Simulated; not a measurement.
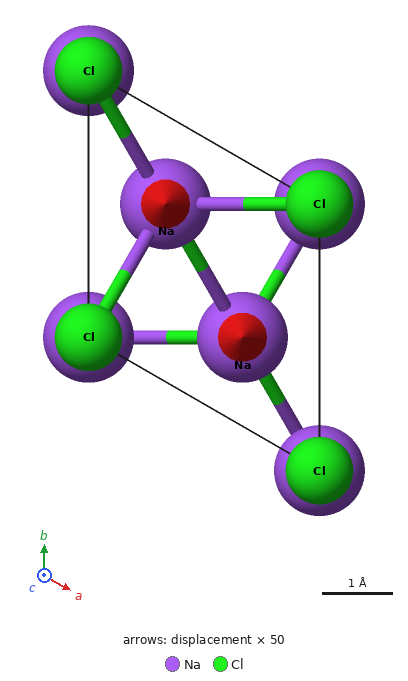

This is a relaxation of crystalline Na2Cl (set up in R-3m). The starting structure is drawn; red arrows show the displacements (the part carried along by the change of the cell is left out), magnified 50 times.

Style: ball-and-stick. Shown: the conventional cell (3 times the calculation's cell), along the c axis. Lengths and directions refer to the drawn axes.

Case: relaxed again under DFT LDA, scalar-relativistic, plane waves, PAW.

All numbers below come from DFT LDA, scalar-relativistic, plane waves, PAW. Settings: plane-wave cutoff 420 eV; k-point mesh 12 × 12 × 12; occupations gaussian; smearing width 0.1 eV; no spin polarisation; cell and atoms relaxed; force threshold 0.005 eV/Å; at most 50 steps.

What happened in the run?

The largest moves relative to the cell, 0.023 Å, are those of Na atoms. Cl stays in place. Cell: a = b 3.825 → 3.761 Å (−1.7 %), c 19.684 → 19.441 Å (−1.2 %). Volume −4.5 %. Among the contacts that change: Cl–Na 2.798 → 2.742 Å. The space group stays R-3m (No. 166). Over 3 accepted moves (4 points after the start) the energy falls by 14.8 meV per cell of the calculation. Largest force component: 0.15 eV/Å at the start, 0.0019 eV/Å at the end. Pressure: −0.93 GPa at the start and 0.00 GPa at the end. The SCF was repeated once at an unchanged geometry on a basis and grid sized afresh for the cell, which shifted the energy by less than 0.05 meV per cell of the calculation at most.

Time and hardware: the LDA cell relaxation behind this (3 atoms in its input) took 1.9 min on one thread of Arm Neoverse N1. The command was `dft run input.yaml --threads 1 --pin off --max-ram 2560MiB --backend cpu --events-out ev --progress --plain --runs-dir out`. The host was shared, so the time is rough. The program was a development build.
